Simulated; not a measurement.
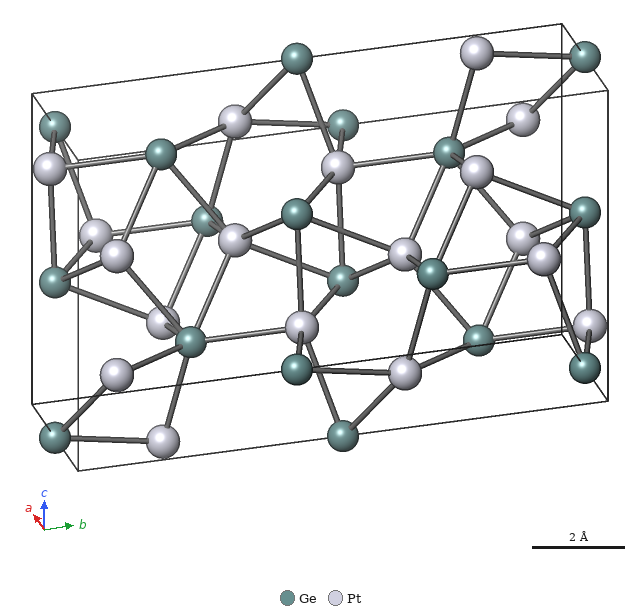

Phonons of solid Ge2Pt3, space group Cmcm (No. 63), at the zone centre. The picture is a ball-and-stick view of the conventional cell (2 times the calculation's cell), seen from a free direction. Lengths and directions refer to the drawn axes.

Level of theory: DFT PBEsol, scalar-relativistic, plane waves, PAW. (plane-wave cutoff 420 eV; k-point mesh 10 × 6 × 6; occupations fermi dirac; smearing width 0.15 eV; no spin polarisation)

The frequencies depend somewhat on the k-mesh and the smearing.

Which optical modes does it have, at what frequencies, and is it stable there?

Answer. The calculation's cell holds 10 atoms, so there are 27 optical modes, in 27 levels. The optical modes span 3B₃u + 2A_u + 3B₁g + 4B₃g + 5B₁u + 4A_g + B₂g + 5B₂u. No level is unstable.

```
level  symmetry  frequency (cm⁻¹)         activity
    1       B₃u                53  infrared-active
    2       A_u                63           silent
    3       B₁g                68     Raman-active
    4       B₁g                74     Raman-active
    5       B₃g                75     Raman-active
    6       B₁u                79  infrared-active
    7       A_g                90     Raman-active
    8       B₂g                91     Raman-active
    9       B₁u               106  infrared-active
   10       B₂u               109  infrared-active
   11       A_g               118     Raman-active
   12       B₃g               124     Raman-active
   13       B₂u               143  infrared-active
   14       B₁u               147  infrared-active
   15       A_g               150     Raman-active
   16       B₂u               156  infrared-active
   17       B₃g               160     Raman-active
   18       B₁u               162  infrared-active
   19       B₃u               172  infrared-active
   20       B₁g               177     Raman-active
   21       B₃u               178  infrared-active
   22       A_u               179           silent
   23       B₂u               182  infrared-active
   24       A_g               216     Raman-active
   25       B₂u               219  infrared-active
   26       B₁u               225  infrared-active
   27       B₃g               241     Raman-active
```

In this calculation the crystal has no gap, so free carriers would screen its infrared response.

The modes drawn as arrows, 6 of the levels:

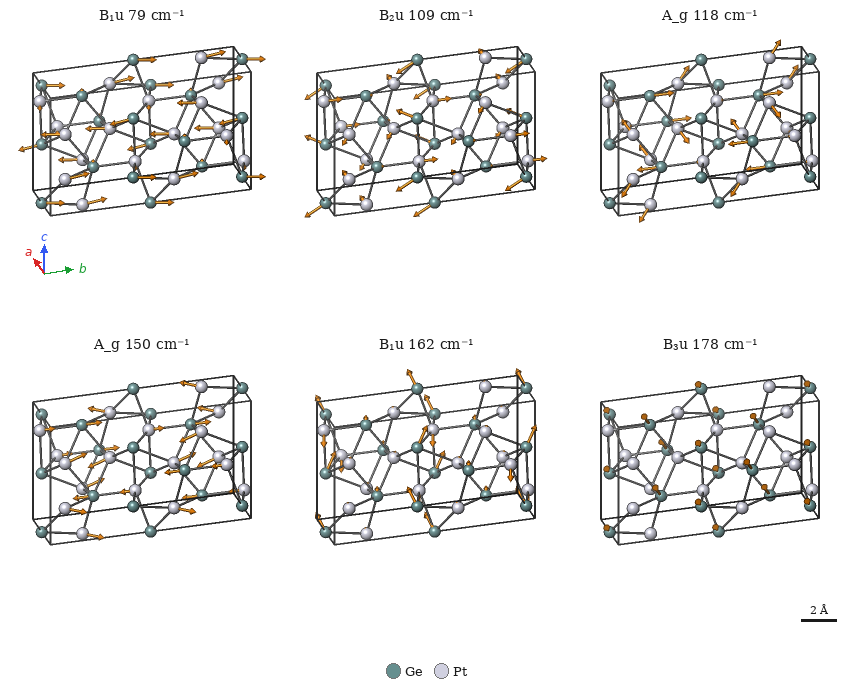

The PBEsol phonon run behind this took 38 min on 4 threads of Intel Xeon at 2.5 GHz (Skylake/Cascade Lake), with a peak memory of 7.2 GiB. Launch command: `dft run input.yaml --threads 4 --pin off --max-ram 12288MiB --backend cpu --events-out ev --progress --plain --runs-dir out`. The host was shared with other jobs. The program was a development build.
